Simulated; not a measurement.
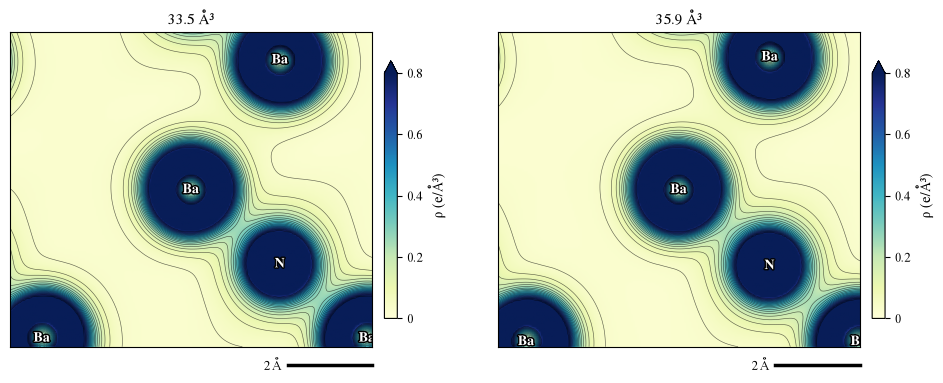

Ba₂N. The valence charge density (pseudo) of cells scaled evenly to different volumes (given per atom above each panel), on the (101̄) plane of each (indices in the axes of the cell below), at one length scale and on one colour scale.

Computed without spin polarisation.

Computed with an electronic-structure code, DFT, LDA, PAW with the program's default frozen-core files, scalar-relativistic.

The largest cell:

```yaml
crystal:
  lattice:
    - [4.06907, 0.00000, 0.00000]
    - [-2.03453, 1.17464, 7.50401]
    - [2.03453, -3.52392, 0.00000]
  atoms:
    - { symbol: Ba, position: [0.26690, 0.80070, 0.26690] }
    - { symbol: Ba, position: [0.73310, 0.19930, 0.73310] }
    - { symbol: N, position: [0.00000, 0.00000, 0.00000] }
```

| volume (Å³/atom) | Ba–N contact in the plane (Å) | ρ at its midpoint (e/Å³) | pressure (GPa) | 
| --- | --- | --- | --- |
| 33.50 | 2.722 | 0.275 | −1.6 | 
| 34.51 | 2.749 | ? | ? | 
| 35.87 | 2.785 | 0.245 | −3.5 | 

Q: What values belong in the row with question marks?

A: Over the known rows ln ρ falls by 1.83 per Å of Ba–N distance (the line through the two), which gives 0.262 e/Å³ at 2.749 Å; the calculation gives 0.261 e/Å³. For the pressure, a straight line in volume between the neighbouring rows gives −2.4 GPa; the calculation gives −2.5.

Time and hardware: 3 timed runs behind this (inputs of 3 atoms) took 8.4 to 11 s of wall time each, on one thread of Intel Xeon Platinum 8488C (Sapphire Rapids). Launch command: `dft run input.yaml --threads 1 --pin off --max-ram 4096MiB --backend cpu --events-out ev --progress --plain --runs-dir out`. The hosts were shared with other jobs. The program was a development build.
